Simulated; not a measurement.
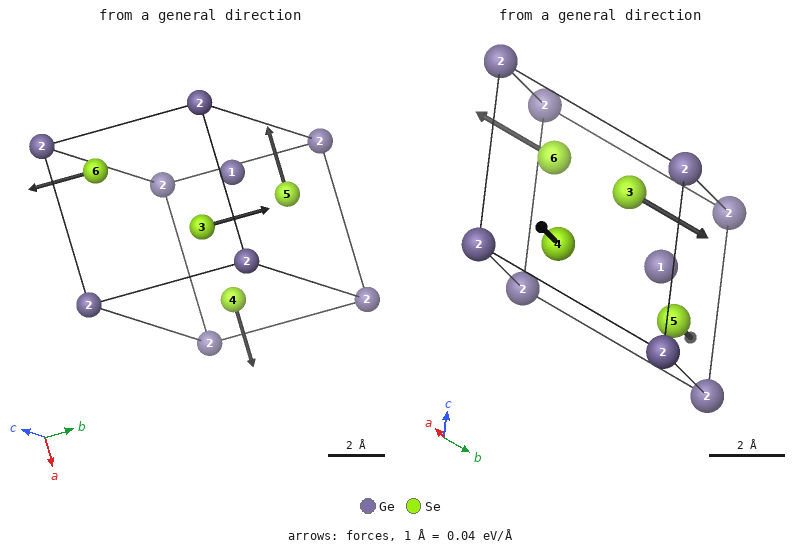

The figure gives a spheres-only picture of the atoms, viewed from two general directions. The cell (the run's own, in a reduced setting) is drawn as a box. The arrows are the computed forces on the atoms.

System: GeSe₂. The calculation used an electronic-structure code, DFT, PBE0, plane waves, PAW, with a 420 eV plane-wave basis, k-points about 0.37 Å⁻¹ apart, no spin polarisation.

> Is the structure at rest?

No. The atoms still feel forces of up to about 0.085 eV/Å, above a usual threshold of 0.01 to 0.03 eV/Å.

> Which atom carries the strongest force?

All Se atoms, about 0.085 eV/Å.

The model was built from a structure listed in the Materials Project. Earlier steps of the study, as a rule a relaxation of our own, may have changed the cell and positions, so they can lie some per cent off the listed ones. It went into a calculation with the program.

Time and hardware: the PBE0 single point behind this (6 atoms in its input) took 5.6 min (wall time) on 4 threads of Arm Neoverse N1, with a peak memory of 2.9 GiB. The host was shared with other jobs. The program was a development build.
